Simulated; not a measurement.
Given this structure:

```
CELL_PARAMETERS angstrom
4.29934 0.00000 0.00000
0.00000 4.29934 0.00000
0.00000 0.00000 9.88495
ATOMIC_POSITIONS crystal
La 0.50000 0.50000 0.49866
Si 0.00000 0.50000 0.26232
Si 0.50000 0.00000 0.26232
Si 0.00000 0.00000 0.41217
Ir 0.50000 0.50000 0.15404
La 0.00000 0.00000 0.99866
Si 0.50000 0.00000 0.76232
Si 0.00000 0.50000 0.76232
Si 0.50000 0.50000 0.91217
Ir 0.00000 0.00000 0.65404
```

What crystal do these data define?

Answer. The solid is LaSi3Ir. The structure has I4mm (No. 107) symmetry and a body-centred tetragonal lattice. It has 10 atoms to the cell (2 La, 6 Si, 2 Ir). Each La has twelve Si at 3.16 to 3.38 Å. The neighbours of Ir are five Si at 2.39 to 2.40 Å. The bonds build a three-dimensional framework.

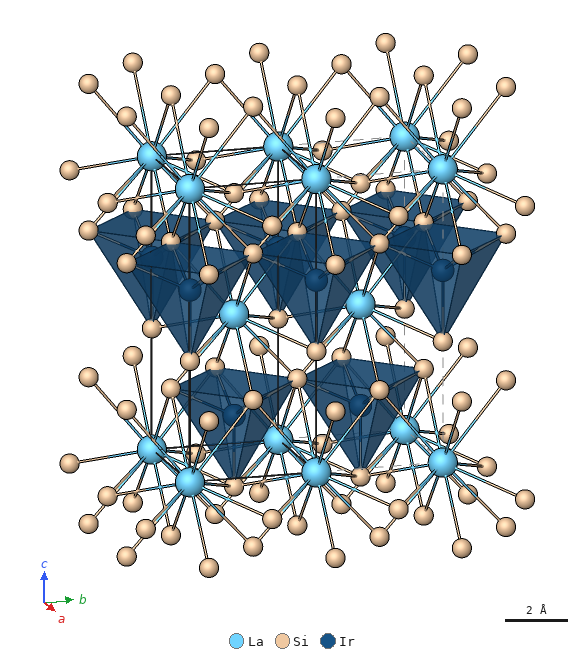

This polyhedral model is shown slightly off an axis. The drawing covers 1×2×1 cells, and the solid lines enclose one conventional unit cell. A few atoms beyond the faces are included.

It goes back to a structure as deposited in the Crystallography Open Database. It was relaxed at fixed volume with DFT PBE, spin-orbit coupling, plane waves, PAW.

Time and hardware: a run of the PBE fixed-volume relaxation with spin-orbit coupling behind this (5 atoms in its input) needed 2.2 min of wall time on 4 threads of Arm Neoverse V1, with a peak memory of 1.4 GiB. The host was shared, so the time is rough. The program was a development build.
